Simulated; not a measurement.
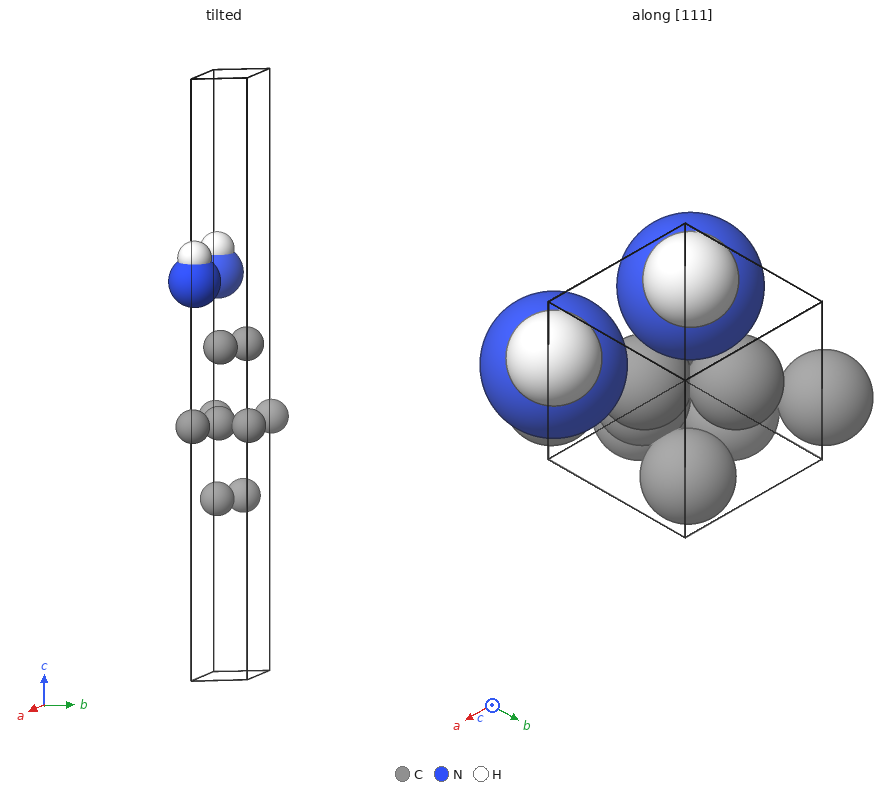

Space-filling drawing of the structure, looking slightly off an axis and along [111]. The frame is the simulation cell; atoms at its boundary are shown with their periodic copies. Cell: a = 2.466 Å, b = 2.465 Å, c = 26.784 Å, α = 90.00°, β = 90.00°, γ = 120.01°.

What is this?

- The stoichiometry is HC₆N.
- Counting shared atoms by their share gives 1 H, 6 C, 1 N, or 8 atoms.
- Each C has three C in a trigonal planar arrangement at about 1.4 Å. Every N atom has one H at about 1.0 Å as neighbours. Around each H lies one N at about 1.0 Å.

The structure comes from a structure based on an entry of the Crystallography Open Database, from which, or from its relaxed cell, a slab was cut and an adsorbate added. The atoms were relaxed in a fixed cell with DFT PBE+D3(BJ), scalar-relativistic, plane waves, PAW, but for two held in place.

Time and hardware: the PBE+D3(BJ) relaxation behind this (8 atoms in its input) took 11 min on 2 threads of Intel Xeon 6975P-C (Granite Rapids), with a peak memory of 0.76 GiB. The host was shared, and the program was a development build.
